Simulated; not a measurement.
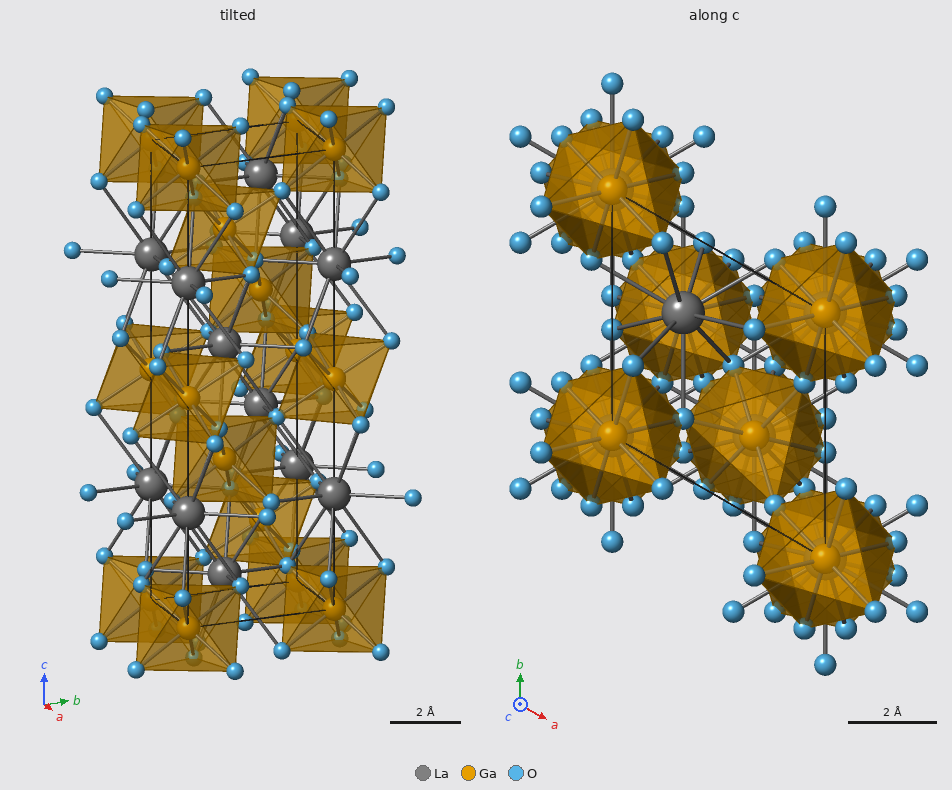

The image is a polyhedral drawing of a crystal, viewed slightly off an axis and along the c axis. Thin lines show the conventional unit cell, with boundary atoms drawn in all their periodic places. Some atoms of the next cells are drawn as well.

LaGaO₃, space group R-3c (No. 167), a = 5.595 Å, b = 5.595 Å, c = 13.461 Å, α = 90.00°, β = 90.00°, γ = 120.00°. Origin of the cell: a structure as deposited in the Crystallography Open Database. Earlier steps of the study may have refined or changed the cell and positions. The program was used for an electronic-structure calculation on it.

This one geometry was computed with an electronic-structure code (DFT, plane waves, PAW) at four levels of theory: PBEsol, LDA, r2SCAN and PBE with spin-orbit coupling.

Q: Which level gives the highest pressure at this volume, and what does that say about its equilibrium volume?

A: Highest: PBE with spin-orbit coupling (0.0 GPa), which points to the largest equilibrium volume. Lowest, with the smallest volume: LDA (-11.7 GPa). Levels within 0.5 GPa of each other can't be told apart.

Q: How does the band gap change with the level of theory?

A: LDA: a gap of 3.24 eV on the k-mesh; PBEsol: a gap of 3.29 eV on the k-mesh; PBE with spin-orbit coupling: a gap of 3.36 eV on the k-mesh; r2SCAN: a gap of 4.06 eV on the k-mesh.

Q: Collect the results in a table.

A:
| level | cutoff (eV) | k-mesh of the run's cell | gap (eV) | pressure (GPa) |
| --- | --- | --- | --- | --- |
| PBEsol | 420 | 6×6×6 | 3.29 | -6.6 |
| LDA | 420 | 6×6×6 | 3.24 | -11.7 |
| r2SCAN | 500 | 6×6×6 | 4.06 | -5.0 |
| PBE with spin-orbit coupling | 420 | 6×6×6 | 3.36 | 0.0 |

Gaps are taken on the k-mesh, the band path or extra points of each run.

Wall time of the runs with 10 atoms in the input: LDA single point, 5.1 s; PBEsol single point, 5.3 s; r2SCAN single point, 13 s; PBE single point with spin-orbit coupling, 60 s. They ran on 4 threads of Arm Neoverse V1. Launch command: `dft run input.yaml --threads 4 --pin off --max-ram 8192MiB --backend cpu --events-out ev --progress --plain --runs-dir out`. This isn't a like-for-like benchmark. The hosts were shared, and the program was a development build.
